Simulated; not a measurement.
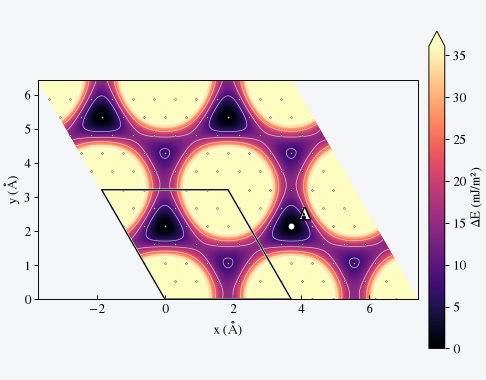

A bilayer of two PtSe₂ sheets (1T type) (6 atoms in the cell). 
- The upper layer of a bilayer is slid over the lower one; relaxed at each slide: nothing; the origin of the map has Se4 above Se3; the distance between the facing planes is held at 3.31 Å.
- Places are given modulo a cell vector. The map is drawn in real space over the plane of the slide.
- The grid has 6 × 6 points; 10 points were computed and 26 follow by symmetry.
- All energies are given in mJ/m² relative to the lowest grid point.
- At a held distance the lowest stacking need not be the one that binds best once the distance relaxes.
- Theory: DFT PBE+D3(BJ), scalar-relativistic, plane waves, PAW. Settings: cutoff 420 eV, k-mesh 9×9×1, gaussian smearing 0.05 eV, no spin polarisation.

Drawn: a smooth colour map with a few white contour lines, dots at the grid points, the outline of one cell of the 2 × 2 shown, one colour for all values above the top of the scale, the point A. Between grid points the surface is interpolated.

What is the easiest way out of the well at A, and how high is the barrier?

Answer. The easiest path leads from the well at (2/6, 4/6) of the cell vectors to the well at (4/6, 2/6) of the cell vectors, about 7.4 mJ/m² higher. Its highest point lies about 14 mJ/m² above the bottom of the first well on the interpolated surface, at about (0.95, 0.48) of the cell vectors. Seen from the upper well the barrier is about 7 mJ/m². This is the barrier on the constrained surface; relaxing the other coordinates would change it.

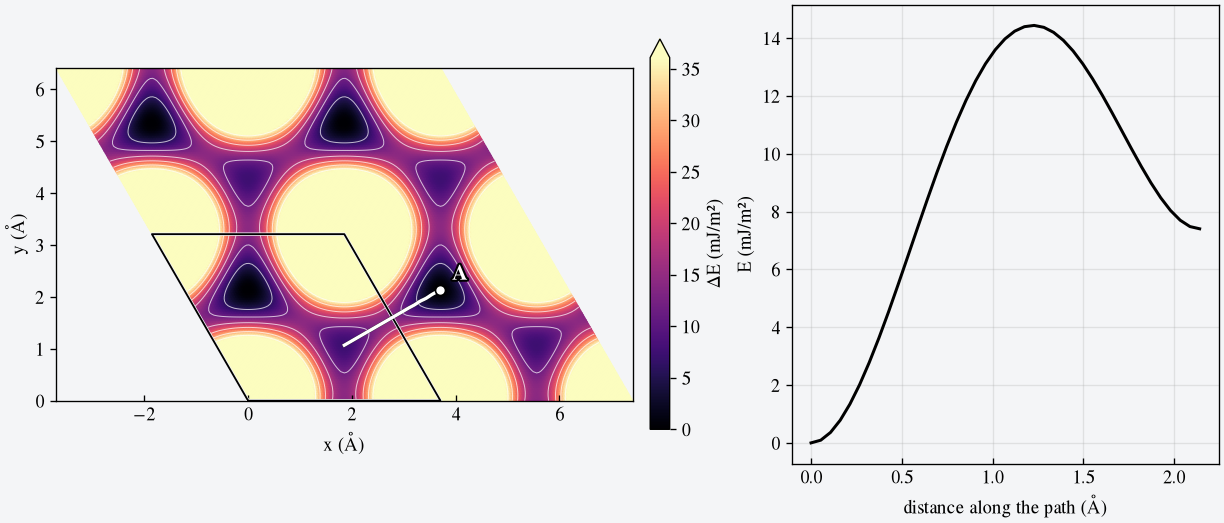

The picture shows a smooth colour map with a few white contour lines, a line along the lowest path, the outline of one cell of the 2 × 2 shown, one colour for all values above the top of the scale, the energy along the path at the right. Between grid points the surface is interpolated.

PAW datasets: the set soft_1.

Run time: the run behind this (6 atoms in its input) took 4.7 min on 2 threads of Arm Neoverse V1. Command: `dft run input.yaml --threads 2 --pin off --max-ram 6144MiB --backend cpu --events-out ev --progress --plain --runs-dir out`. The host was shared, and the program was a development build.
